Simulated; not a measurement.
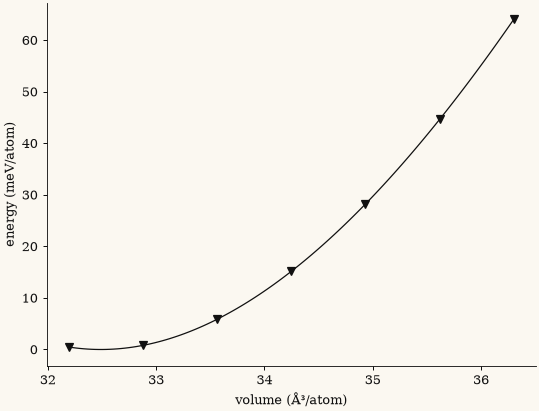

Plotted: energy against volume for Bi₂Te₂Se, space group R-3m (No. 166).

Structure:
```
Bi Te Se
1.0
     2.16097    1.24764   10.58557
    -2.16097    1.24764   10.58557
     0.00000   -2.49527   10.58557
Bi Te Se
2 2 1
Cartesian
  0.0000 0.0000 12.4398
  0.0000 0.0000 19.3169
  0.0000 0.0000 24.7831
  0.0000 0.0000 6.9736
  0.0000 0.0000 0.0000
```

How it was computed, with an electronic-structure code: all-electron LAPW DFT, no spin polarisation; energies at scaled volumes of the given cell, shape and fractions fixed, counted from the fit's minimum, third-order Birch-Murnaghan fit. Level: LDA.

k mesh 7×7×7; occupations Fermi–Dirac; smearing width 0.05 eV; potentials all electron LAPW, scalar relativistic; program settings basis error eV/atom 0.002.

This calculation gives: equilibrium volume 32.49 Å³/atom and bulk modulus 56.2 GPa.

Now the level changes from LDA to PBEsol. How do these quantities change?

The equilibrium volume rises from 32.49 to 33.26 Å³/atom (+2.4 %) and the bulk modulus falls from 56.2 to 52.7 GPa (−6.2 %).

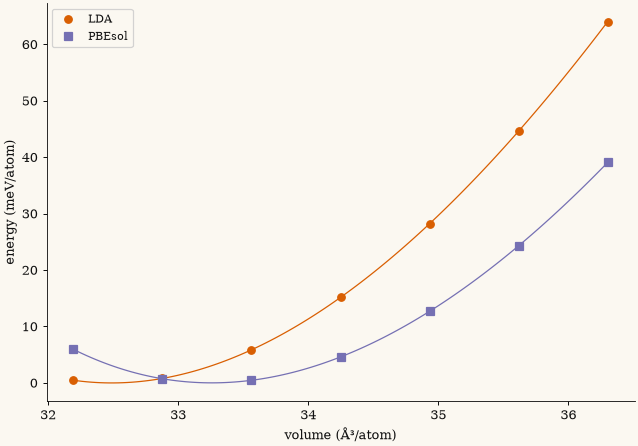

The two results together.

For both, limits of the calculation: spin-orbit coupling left out, heavy elements; the atomic fractions, and in a volume scan the shape, are frozen while scaling, which makes layered, chain and framework solids too stiff.

V0 and the bulk modulus come from third-order Birch–Murnaghan fits.

Wall time of the runs with 5 atoms in the input: PBEsol equation of state, 3 min; LDA equation of state, 3.1 min. They ran on 4 threads of AMD EPYC 7R43 (Zen 3). The times give a sense of scale, and aren't a controlled comparison. The hosts were shared with other jobs. The program was a development build.
